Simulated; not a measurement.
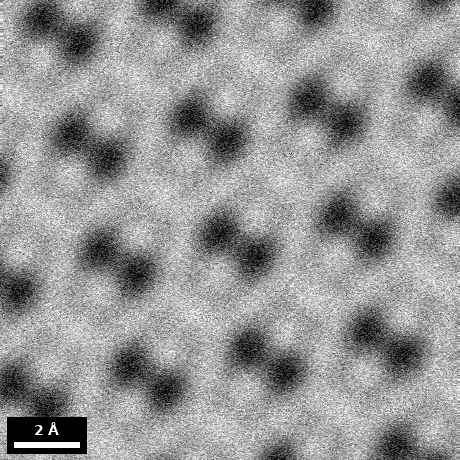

HRTEM-like image of Ta₂O₅ (C2/c, No. 15) along [101]. Simulated in the weak-phase-object approximation with neutral-atom potentials: 80 kV, Cs = 20 µm, defocus −110 Å (negative is underfocus), defocus spread 12 Å, aperture 0.78 1/Å. Shot noise and a slight drift were added. Model: coordinates from a relaxation with DFT, PAW plane waves, r2scan.

Do the atom columns appear dark or bright, and why?

Answer. Dark. With positive Cs and underfocus sin χ is negative over the pass band, so the strongest columns (Ta) come out darker than the background.

What point resolution do these settings give, and which lattice spacings pass?

Answer. About 1.3 Å (0.66 |Cs|^(1/4) λ^(3/4) with λ = 0.0418 Å). The spacings that carry visible contrast are {1 1 -1} at 3.62 Å, {020} at 2.43 Å, {3 1 -3} at 1.70 Å, {1 3 -1} at 1.55 Å, {4 0 -4} at 1.36 Å. Columns 0.69 Å apart are closer than that and merge.

The run behind this (14 atoms in its input) took 5.1 min of wall time on 2 threads of Arm Neoverse V1. Command: `dft run input.yaml --threads 2 --pin off --max-ram 3584MiB --backend cpu --events-out ev --progress --plain --runs-dir out`. The host was shared, and the program was a development build.
